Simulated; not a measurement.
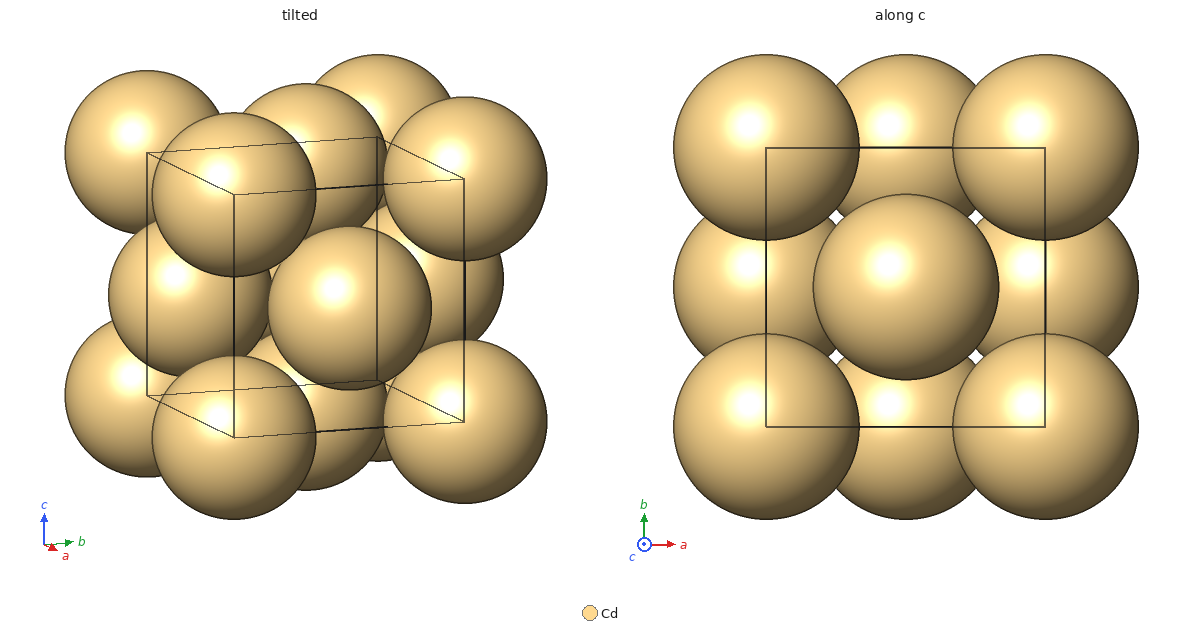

We look at a space-filling model of the crystal slightly off an axis and along the c axis. The parallelepiped is the conventional unit cell.

Cd, space group Fm-3m (No. 225), a = 4.30 Å, b = 4.30 Å, c = 4.30 Å, α = 90.00°, β = 90.00°, γ = 90.00°.

Results below were computed with DFT PBEsol, scalar-relativistic, plane waves, PAW; the settings were wavefunction cutoff 420 eV, k-points about 0.14 Å⁻¹ apart, Gaussian smearing of 0.15 eV, no spin polarisation.

> What does the calculation say: metal or gapped?

A metal: bands cross the Fermi level.

> Under what pressure is the structure?

The computed pressure is 3.4 GPa (compressed: it would expand).

The structure comes from a structure listed in the Materials Project. The cell was then strained or its atoms displaced on purpose. The program was used for an electronic-structure calculation on it.

Cost: the PBEsol single point behind this needed 2.1 s (wall time) on one thread (processor not recorded). The program was a development build.
